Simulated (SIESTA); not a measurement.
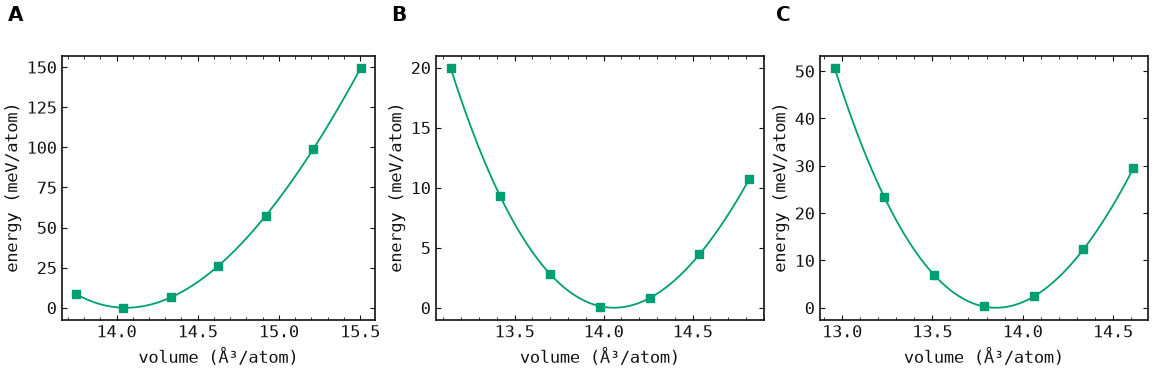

Each panel shows the energy against volume for one of these solids: Ir, P6_3/mmc (No. 194); Si, I4/mmm (No. 139); WO₃, Pm-3m (No. 221).

How it was computed, with SIESTA 5.4.2: DFT in numerical atomic orbitals with pseudopotentials, no spin polarisation; energies at scaled volumes of the given cell, shape and fractions fixed, counted from the fit's minimum, third-order Birch-Murnaghan fit. Level: LDA.

Match the panels to the solids.

Answer. A is Ir (energy from 0 meV/atom to 150 meV/atom, V0 14.06 Å³/atom, B0 393 GPa); B is Si (energy from 0.08 meV/atom to 19.99 meV/atom, V0 14.06 Å³/atom, B0 93.1 GPa); C is WO₃ (energy from 0.26 meV/atom to 50.71 meV/atom, V0 13.85 Å³/atom, B0 249 GPa).

For Ir, limits of the calculation: mulliken charges of long orbitals; short basis over semicore shells; valence orbitals made in semicore potential; the atomic fractions, and in a volume scan the shape, are frozen while scaling, which makes layered, chain and framework solids too stiff.

For Si, limits of the calculation: mulliken charges of long orbitals; the atomic fractions, and in a volume scan the shape, are frozen while scaling, which makes layered, chain and framework solids too stiff.

For WO₃, limits of the calculation: mulliken charges of long orbitals; short basis over semicore shells.

Timing: 3 timed runs behind this (LDA equation of state) needed 2.9 to 5 min of wall time each, on one thread of various Arm Neoverse and Intel Xeon processors. The hosts were shared with other jobs.
